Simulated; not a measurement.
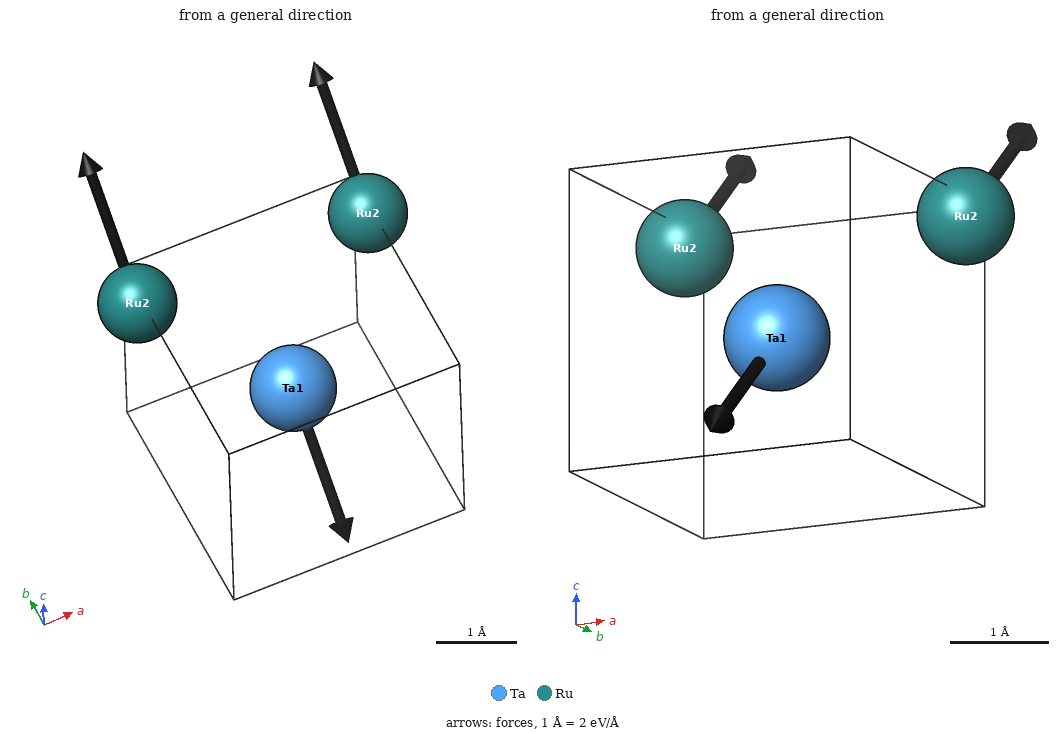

Spheres-only representation of a periodic structure, projected from two general directions. The simulation cell is outlined; an atom on or near a face, edge or corner is repeated at each equivalent position. The arrows are the computed forces on the atoms.

System: TaRu. Method used: unnamed code, DFT r2SCAN, scalar-relativistic, plane waves, PAW. It ran with a 500 eV plane-wave basis, k-points on a 16×16×16 grid, Gaussian smearing of 0.15 eV, no spin polarisation.

Would an optimiser stop at this geometry?

Answer. No. The atoms still feel forces of up to about 3.1 eV/Å, far above a usual threshold of 0.01 to 0.03 eV/Å.

Where does the largest force act?

Answer. Ta1 and Ru2, about 3.1 eV/Å.

It goes back to a structure as deposited in the Crystallography Open Database. The cell was then strained or its atoms displaced on purpose. The program was used for an electronic-structure calculation on it.

Timing: the r2SCAN single point behind this (2 atoms in its input) needed 1.7 min on one thread of Intel Xeon Platinum 8488C (Sapphire Rapids), with a peak memory of 1.2 GiB. The host was shared, so the time is rough. The program was a development build.
